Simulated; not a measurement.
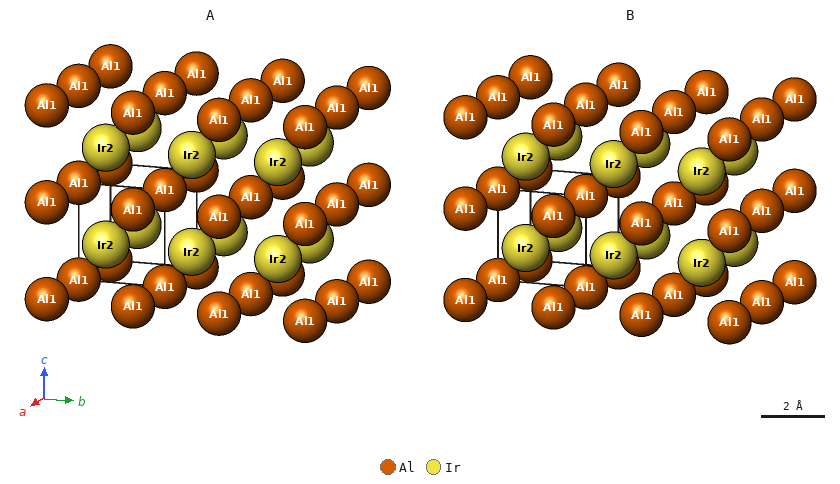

Two geometries of solid AlIr (set up in Pm-3m): one is the relaxed structure, the other was perturbed away from it. Style: spheres-only. Shown: the cell of the calculation, repeated 2 × 3 × 2 with one cell outlined, slightly off an axis.

All numbers below come from DFT PBE, scalar-relativistic, plane waves, PAW. Settings: plane-wave cutoff 420 eV; k-point mesh 14 × 14 × 14; occupations gaussian; smearing width 0.1 eV; no spin polarisation.

Question: Which is the distorted one, and what does the distortion cost?

Answer: Structure A is the perturbed one. Uniaxial strain along c, +6.0 %, is applied. The a and b axes and the atoms are relaxed. It costs 16.0 meV per atom. Pressure: 0.0 GPa before, −2.2 GPa after. The principal stresses (compression positive) are −6.5 GPa along c and none across it. The volume changes by +1.4 %, with a = b 3.016 → 2.950 Å (−2.2 %), c 3.016 → 3.197 Å (+6.0 %). No atom moves by more than 0.005 Å relative to the cell. Among the bonded contacts that change: Al–Al 3.016 → 2.950 to 3.197 Å, Ir–Ir 3.016 → 2.950 to 3.197 Å, Al–Ir 2.612 → 2.628 Å. The space group (tolerance 0.01 Å) goes from Pm-3m (No. 221) to P4/mmm (No. 123).

Wall time of the runs with 2 atoms in the input, where recorded: PBE single point, 2.6 s; PBE cell relaxation, 33 s. They ran on one thread (processor not recorded). Each time covers all that its run computed. The program was a development build.
